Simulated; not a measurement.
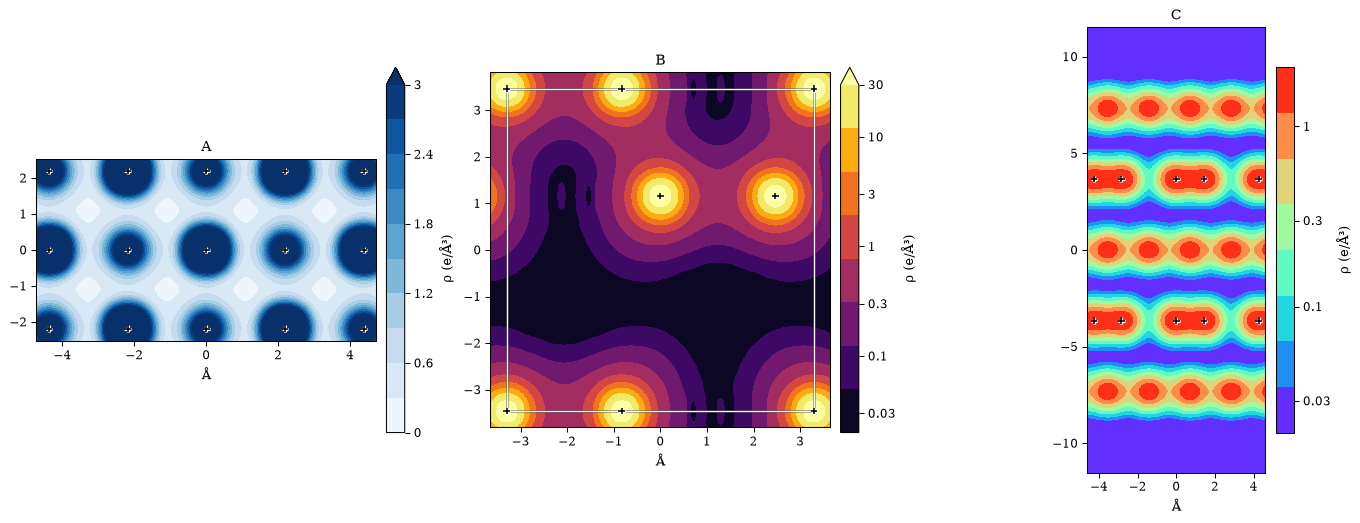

The valence charge density (pseudo) of 3 systems, each on a plane through atoms (crosses mark nuclei in the plane).

Level of theory: DFT PBEsol, scalar-relativistic, plane waves, PAW.

System 1: Ge, the (110) plane of the conventional cell. Space group P6₃/mmc; a cell that goes back to a database of computed crystals (as listed there, or changed since), not necessarily the ambient phase.

System 2: C (slab), the (110) plane of the calculation cell, a cut from vacuum to vacuum. 

```xyz
10
Lattice="2.4592 0.0000 0.0000 -1.2296 2.1292 0.0000 0.0000 0.0000 29.6464" Properties=species:S:1:pos:R:3 pbc="T T T"
C     0.0000    0.3548    7.5000
C     0.0000    1.7744    7.5000
C     1.2296    0.3548   11.1616
C     1.2296    1.7744   11.1616
C     0.0000    0.3548   14.8232
C     0.0000    1.7744   14.8232
C     1.2296    0.3548   18.4848
C     1.2296    1.7744   18.4848
C     0.0000    0.3548   22.1465
C     0.0000    1.7744   22.1465
```

System 3: TaN, the (001) plane of the conventional cell. Space group Fm-3m.

```xyz
8
Lattice="4.3757 0.0000 0.0000 0.0000 4.3757 0.0000 0.0000 0.0000 4.3757" Properties=species:S:1:pos:R:3 pbc="T T T"
Ta    2.1878    0.0000    0.0000
Ta    0.0000    2.1878    0.0000
Ta    0.0000    0.0000    2.1878
Ta    2.1878    2.1878    2.1878
N     0.0000    0.0000    0.0000
N     2.1878    2.1878    0.0000
N     2.1878    0.0000    2.1878
N     0.0000    2.1878    2.1878
```

> Which map belongs to which system?

Panel A is system 3, TaN: the plane holds Ta and N. Ta–N (2.19 Å): ρ at the midpoint is about 0.56 e/Å³. Panel B is system 1, Ge: the plane holds Ge. Ge–Ge (2.45 Å): the density is about 0.5 e/Å³ at the midpoint. Panel C is system 2, C: the plane holds C. C–C (1.42 Å): ρ at the midpoint is about 2 e/Å³.

Wall time of the runs: PBEsol cell relaxation (2 runs, 2 to 4 atoms), 16 to 32 s each on 1 to 2 threads; PBEsol single point (10 atoms), 43 s on one thread. They ran on various Arm Neoverse and Intel Xeon processors. Launch command of the longest: `dft run input.yaml --threads 1 --pin off --max-ram 2560MiB --backend cpu --events-out ev --progress --plain --runs-dir out`. The times give a sense of scale, and aren't a controlled comparison. The hosts were shared with other jobs. The program was a development build.
